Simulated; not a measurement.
Cd₁₅InTe₁₆ (cell with a defect)

The calculation's input:

```
crystal:
  lattice:
    - [6.4910891337, -6.4910891337, 6.4910891337]
    - [-6.4910891337, 6.4910891337, 6.4910891337]
    - [-6.4910891337, -6.4910891337, -6.4910891337]
  atoms:
    - { symbol: In, position: [0.25, 0.25, 0.5], spin: 0.2 }
    - { symbol: Cd, position: [0.5, 0.25, 0.25] }
    - { symbol: Cd, position: [0.75, 0.25, 0.0] }
    - { symbol: Cd, position: [0.0, 0.5, 0.5] }
    - { symbol: Cd, position: [0.25, 0.5, 0.25] }
    - { symbol: Cd, position: [1.0, 0.25, 0.75] }
    - { symbol: Cd, position: [0.75, 0.75, 0.5] }
    - { symbol: Cd, position: [0.5, 0.5, 0.0] }
    - { symbol: Cd, position: [0.75, 0.5, 0.75] }
    - { symbol: Cd, position: [0.0, 0.75, 0.25] }
    - { symbol: Cd, position: [0.5, 0.0, 0.5] }
    - { symbol: Cd, position: [0.25, 0.75, 0.0] }
    - { symbol: Cd, position: [0.75, 0.0, 0.25] }
    - { symbol: Cd, position: [0.5, 0.75, 0.75] }
    - { symbol: Cd, position: [0.0, 0.0, 0.0] }
    - { symbol: Cd, position: [0.25, 0.0, 0.75] }
    - { symbol: Te, position: [0.25, 0.0, 0.5], spin: 0.2 }
    - { symbol: Te, position: [0.5, 0.0, 0.25] }
    - { symbol: Te, position: [0.75, 0.0, 0.0] }
    - { symbol: Te, position: [0.0, 0.25, 0.5], spin: 0.2 }
    - { symbol: Te, position: [0.25, 0.25, 0.25], spin: 0.2 }
    - { symbol: Te, position: [0.0, 0.0, 0.75] }
    - { symbol: Te, position: [0.75, 0.5, 0.5] }
    - { symbol: Te, position: [0.5, 0.25, 0.0] }
    - { symbol: Te, position: [0.75, 0.25, 0.75] }
    - { symbol: Te, position: [0.0, 0.5, 0.25] }
    - { symbol: Te, position: [0.5, 0.75, 0.5] }
    - { symbol: Te, position: [0.25, 0.5, 0.0] }
    - { symbol: Te, position: [0.75, 0.75, 0.25] }
    - { symbol: Te, position: [0.5, 0.5, 0.75], spin: 0.2 }
    - { symbol: Te, position: [0.0, 0.75, 0.0] }
    - { symbol: Te, position: [0.25, 0.75, 0.75] }
  host:
    lattice:
      - [0.0, 3.2455445669, 3.2455445669]
      - [3.2455445669, 0.0, 3.2455445669]
      - [3.2455445669, 3.2455445669, 0.0]
    atoms:
      - { symbol: Cd, position: [0.0, 0.0, 0.0] }
      - { symbol: Te, position: [0.25, 0.25, 0.25] }
basis:
  ecutwfc: 420
  xc_grid: 2
kpoints:
  mp_grid: { grid: [2, 2, 2], shift: [0.5, 0.5, 0.5] }
hamiltonian:
  xc: pbesol
scf:
  occupations: { method: gaussian, width: 0.02 }
  lower_state_search: "off"
output:
  forces: true
  stress: false
  eigenvalues: true
  populations: true
  charged_corrections:
    defect_position: [0.25, 0.25, 0.5]
    epsilon: [[11.9721, 0.0, 0.0], [0.0, 11.9721, 0.0], [0.0, 0.0, 11.9721]]
  write_density: true
  write_potential: true
  elf: true
  volumetric_format: npy
magnetization:
  spin_polarized: true
relax:
  adjacent_minimum: "off"
  f_tol: 0.03
  max_steps: 40
```

Launched as:

```sh
dft run input.yaml --threads 8 --pin off --max-ram 16384MiB --backend cpu --events-out ev --progress --plain --runs-dir out
```

The fields are those of the run's last geometry, not of the input's.

Spin-polarised.

These are results of DFT PBEsol, scalar-relativistic, plane waves, PAW, not measurements.

Question: What will maps of the valence pseudo-density and electron localisation function show?

Answer: Cd–Te (2.80 Å): ρ at the midpoint is about 0.36 e/Å³; the ELF is about 0.50 at the midpoint.
In–Te (2.94 Å): ρ at the midpoint is about 0.31 e/Å³; the ELF peaks at about 0.70 in the valence shell of Te, 1.2 Å from its nucleus, and is about 0.55 at the midpoint.

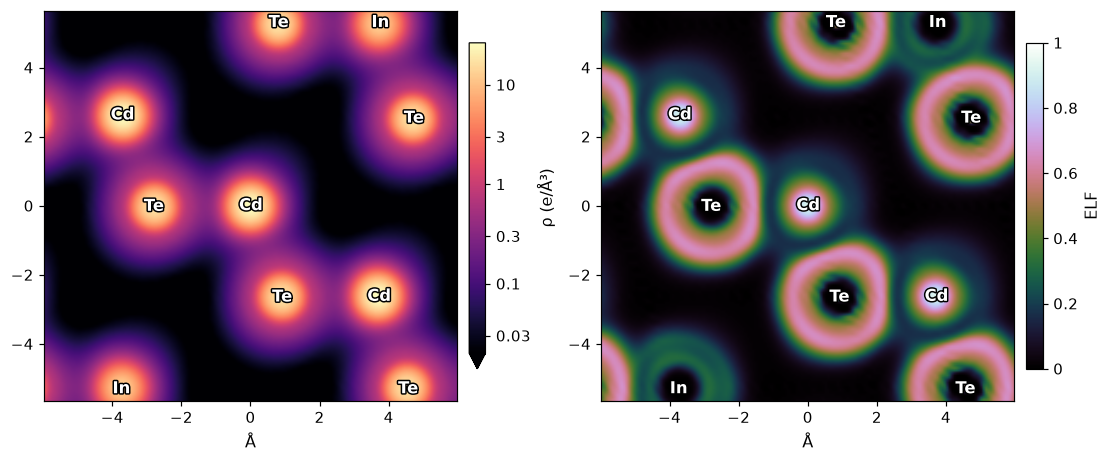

Computed valence pseudo-density and electron localisation function on the (010) plane of the calculation cell, in this order. 

Core electrons are frozen (PAW), and the valence fields are smoothed inside the atomic spheres.

Timing: the PBEsol relaxation behind this (32 atoms in its input) took 2.8 min (wall time) on 8 threads of Arm Neoverse V2, with a peak memory of 6.5 GiB. The machine was shared with other jobs. The program was a development build.
